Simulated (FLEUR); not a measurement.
# GeSe: 5 runs along one coordinate

System: GeSe (Pnma, 8 atoms in the cell).
Method: Kohn-Sham DFT of a periodic cell, PBE, all-electron, no spin polarisation (FLEUR MaX-R8.1 (later development tree)).

The 5 runs differ only in the geometry, by an even scaling of the cell at fixed fractional positions. The structure derives from an entry of the Crystallography Open Database.

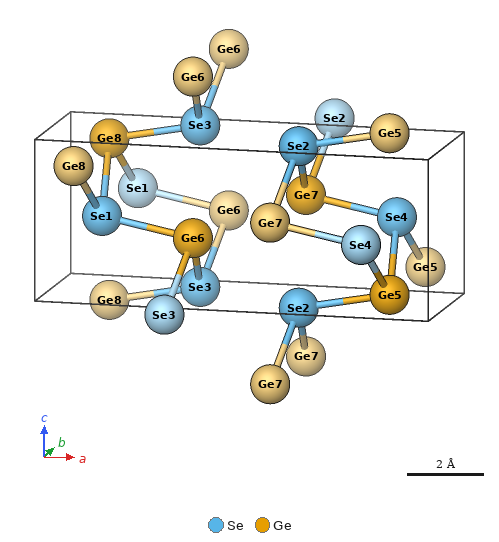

Figure 1. The structure of run 3 (ball-and-stick view of the cell of the calculation, seen slightly off an axis; neighbours outside the cell are drawn fainter; atoms are numbered from 1 in the order of the input).

## Input of run 3
```
<?xml version="1.0" encoding="UTF-8" standalone="no"?>
<fleurInput fleurInputVersion="0.39">
   <comment>
      GeSe                                                                                                
   </comment>
   <calculationSetup>
      <cutoffs Kmax="3.5" Gmax="17.5" GmaxXC="17.5" numbands="0"/>
      <scfLoop itmax="60" minDistance="0.00001" maxIterBroyd="15" imix="Anderson" alpha="0.05" precondParam="0.0" spinf="2.0" sdNocoIR="T"/>
      <coreElectrons ctail="T" frcor="F" kcrel="0" coretail_lmax="0"/>
      <xcFunctional name="pbe" relativisticCorrections="F"/>
      <magnetism jspins="1"/>
      <soc l_soc="F" theta="0.0" phi="0.0" spav="F"/>
      <expertModes spex="0" secvar="F"/>
      <geometryOptimization l_f="F" forcealpha="1.0" forcemix="BFGS" epsdisp="0.00001" epsforce="0.00001"/>
      <ldaU l_linMix="F" mixParam="0.05" spinf="1.0"/>
   </calculationSetup>
   <cell>
      <bzIntegration valenceElectrons="152.0" mode="hist" fermiSmearingEnergy="0.00183747">
         <kPointListSelection listName="default-1"/>
         <!-- k-points included here -->
         <xi:include xmlns:xi="http://www.w3.org/2001/XInclude" href="kpts.xml"> </xi:include>
      </bzIntegration>
      <!-- symmetry operations included here -->
      <xi:include xmlns:xi="http://www.w3.org/2001/XInclude" href="sym.xml"> </xi:include>
      <bulkLattice scale="1.0000000000">
         <bravaisMatrix>
            <row-1>   20.3901448844339974     0.0000000000000000     0.0000000000000000</row-1>
            <row-2>    0.0000000000000000     7.2187537959719990     0.0000000000000000</row-2>
            <row-3>    0.0000000000000000     0.0000000000000000     8.2770004257479997</row-3>
         </bravaisMatrix>
      </bulkLattice>
   </cell>
   <atomSpecies>
      <species name="Selenium (Se)" element="Se" atomicNumber="34">
         <mtSphere radius="2.15" gridPoints="735" logIncrement="0.017"/>
         <atomicCutoffs lmax="8" lnonsphr="6"/>
         <electronConfig flipSpins="F">
            <coreConfig>(1s1/2) (2s1/2) (2p1/2) (2p3/2) (3s1/2) (3p1/2) (3p3/2)</coreConfig>
            <valenceConfig>(3d3/2) (3d5/2) (4s1/2) (4p1/2) (4p3/2)</valenceConfig>
            <stateOccupation state="(4p1/2)" spinUp="0.666667" spinDown="0.666667"/>
            <stateOccupation state="(4p3/2)" spinUp="1.333333" spinDown="1.333333"/>
         </electronConfig>
         <energyParameters s="4" p="4" d="4" f="4"/>
         <lo type="SCLO" l="2" n="3" eDeriv="0"/>
         <lo type="SCLO" l="0" n="4" eDeriv="2"/>
         <lo type="SCLO" l="1" n="4" eDeriv="2"/>
         <lo type="SCLO" l="3" n="4" eDeriv="2"/>
      </species>
      <species name="Germanium (Ge)" element="Ge" atomicNumber="32">
         <mtSphere radius="2.15" gridPoints="735" logIncrement="0.017"/>
         <atomicCutoffs lmax="8" lnonsphr="6"/>
         <electronConfig flipSpins="F">
            <coreConfig>(1s1/2) (2s1/2) (2p1/2) (2p3/2)</coreConfig>
            <valenceConfig>(3s1/2) (3p1/2) (3p3/2) (4s1/2) (3d3/2) (3d5/2) (4p1/2) (4p3/2)</valenceConfig>
            <stateOccupation state="(4p1/2)" spinUp="0.333333" spinDown="0.333333"/>
            <stateOccupation state="(4p3/2)" spinUp="0.666667" spinDown="0.666667"/>
         </electronConfig>
         <energyParameters s="4" p="4" d="3" f="4"/>
         <lo type="SCLO" l="0" n="3" eDeriv="0"/>
         <lo type="SCLO" l="1" n="3" eDeriv="0"/>
         <lo type="SCLO" l="1" n="3" eDeriv="1"/>
         <lo type="HELO" l="2" n="4" eDeriv="0"/>
         <lo type="HELO" l="2" n="4" eDeriv="1"/>
         <lo type="SCLO" l="3" n="4" eDeriv="2"/>
      </species>
   </atomSpecies>
   <atomGroups>
      <atomGroup species="Selenium (Se)">
         <relPos label="                   1">.1480000000 1.000/4.000 -.4970000000</relPos>
         <relPos label="                   2">-.3520000000 1.000/4.000 -.0030000000</relPos>
         <relPos label="                   3">.3520000000 -1.000/4.000 .0030000000</relPos>
         <relPos label="                   4">-.1480000000 -1.000/4.000 .4970000000</relPos>
         <force calculate="T" relaxXYZ="TTT"/>
      </atomGroup>
      <atomGroup species="Germanium (Ge)">
         <relPos label="                   5">-.1210000000 1.000/4.000 .1060000000</relPos>
         <relPos label="                   6">.3790000000 1.000/4.000 .3940000000</relPos>
         <relPos label="                   7">-.3790000000 -1.000/4.000 -.3940000000</relPos>
         <relPos label="                   8">.1210000000 -1.000/4.000 -.1060000000</relPos>
         <force calculate="T" relaxXYZ="TTT"/>
      </atomGroup>
   </atomGroups>
   <output dos="F" band="F" slice="F">
      <checks vchk="F" cdinf="F"/>
      <bandDOS minEnergy="-.5*Htr" maxEnergy="0.5*Htr" sigma="0.015" storeEVData="T"/>
      <vacuumDOS vacdos="F" integ="F" star="F" nstars="0" locx1="0.0" locy1="0.0" locx2="0.0" locy2="0.0" nstm="0" tworkf="0.0"/>
      <unfoldingBand unfoldBand="F" supercellX="1" supercellY="1" supercellZ="1"/>
      <plotting iplot="0" polar="F">
         <plot TwoD="T" vec1="  1.0  0.0  0.0" vec2="  0.0  1.0  0.0" vec3="  0.0  0.0  1.0" zero="  0.0  0.0  0.0" file="plot"/>
      </plotting>
      <chargeDensitySlicing numkpt="0" minEigenval="0.0" maxEigenval="0.0" nnne="0" pallst="F"/>
      <specialOutput eonly="F"/>
      <moessbauerParams electricFieldGradient="T" isomerShift="T" coreHyperfine="T" valenceHyperfine="T"/>
      <magneticCircularDichroism mcd="F" energyLo="-10.0" energyUp="0.0"/>
   </output>
  <!-- We include the file relax.xml here to enable relaxations (see documentation) -->
  <xi:include xmlns:xi="http://www.w3.org/2001/XInclude" href="relax.xml"> <xi:fallback/> </xi:include>
</fleurInput>
```

Command:
```bash
inpgen -f crystal.txt -profile veryFastHighL; fleur_MPI
```

Run 4 has the same physical settings and fractional positions; its lattice vectors (Å) are:
```
  10.931990    0.000000    0.000000
   0.000000    3.870269    0.000000
   0.000000    0.000000    4.437638
```

## Results, with one run withheld

```csv
run,volume per atom (Å³),"free energy per atom, from the lowest run given (meV)",gap on the mesh (eV)
1,21.213,54.32,0.49
2,21.664,34.89,0.54
3,22.567,10.67,0.63
4,23.469,?,?
5,23.921,0.00,0.76
```

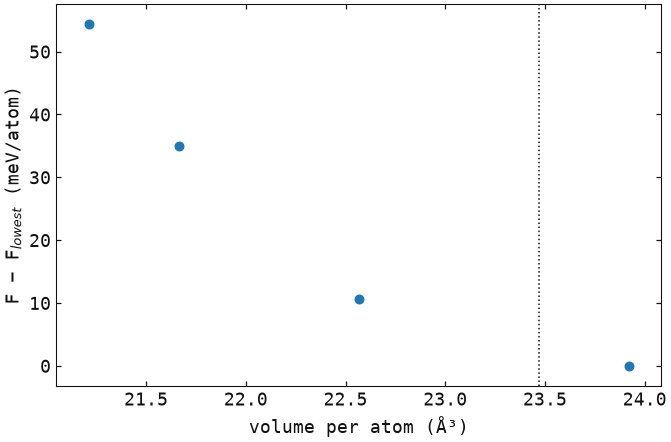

Figure 2. Free energy per atom of the runs given; the dotted line marks run 4.

Estimate the energy of run 4 from the others.

A quadratic polynomial in V^(−2/3) (the Birch–Murnaghan form), fitted to the 4 runs given, misses them by at most 0.37 meV per atom. With x = V^(−2/3) − 0.12621 Å⁻², it reads F = 16.056 + 6277.4 x + 6.0737e+05 x² (meV per atom). At run 4 it gives 0.39 meV per atom, and the run itself gives −0.01. The fit has its minimum at 23.746 Å³ per atom, where V d²F/dV² gives 53.4 GPa. Cell shape and fractional positions are held, so this is the stiffness under even scaling; the relaxed bulk modulus wasn't computed and can be far lower in a crystal of layers, chains or molecules like this one. The gap on the mesh goes, without turning, from 0.49 eV in run 1 to 0.76 eV in run 5; run 4 has 0.72 eV. These are gaps of this functional on this mesh, which can miss the band edges; they aren't the measured gap.

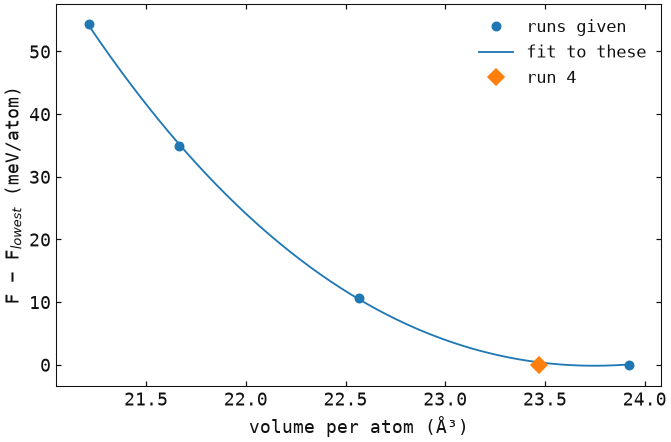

Figure 3. The fit and the withheld run.

## Output (run 4)
```
Welcome to FLEUR        (www.flapw.de)
      MaX-Release 8.1          (www.max-centre.eu)

 ========== k-point set info ==========
 Selected k-point list: default-1
 k-point list type: mesh
 3 x 7 x 6
 Number of k points: 32

 ------------Calculation Setup---------------------------
 Number of MPI-tasks      :            1
 Number of PE/node        :            1
 Number of OMP-threads    :            1
 Most efficient MPI parallelization for:
           1           2           4           8          16          32
 Additional eigenvalue parallelization possible
 Number of basis functions:         1276
 Approximate size of matrices (H+S) per k-point:         0.024 GB
 --------------------------------------------------------

 Iteration:     1   Distance:       5.18454257 me/bohr^3

 Iteration:     2   Distance:       4.68174810 me/bohr^3

 Iteration:     3   Distance:       2.54539484 me/bohr^3

 Iteration:     4   Distance:       0.93509960 me/bohr^3

 Iteration:     5   Distance:       0.49128813 me/bohr^3

 Iteration:     6   Distance:       0.10713844 me/bohr^3

 Iteration:     7   Distance:       0.10993491 me/bohr^3

 Iteration:     8   Distance:       0.03907798 me/bohr^3

 Iteration:     9   Distance:       0.01216325 me/bohr^3

 Iteration:    10   Distance:       0.00936971 me/bohr^3

 Iteration:    11   Distance:       0.00271441 me/bohr^3

 Iteration:    12   Distance:       0.00084111 me/bohr^3

 Iteration:    13   Distance:       0.00072975 me/bohr^3

 Iteration:    14   Distance:       0.00014411 me/bohr^3

 Iteration:    15   Distance:       0.00005074 me/bohr^3

 Iteration:    16   Distance:       0.00004421 me/bohr^3

 Iteration:    17   Distance:       0.00002382 me/bohr^3

 Iteration:    18   Distance:       0.00000849 me/bohr^3

 ********************************************************************
 Run finished successfully
 Stop message:
   all done
 ********************************************************************
```

Time and hardware: 5 timed runs behind this (PBE equation of state; inputs of 8 atoms) needed 10 to 13 min of wall time each (median 12 min), on one thread of Arm Neoverse N1. The hosts were shared, so the times are rough.
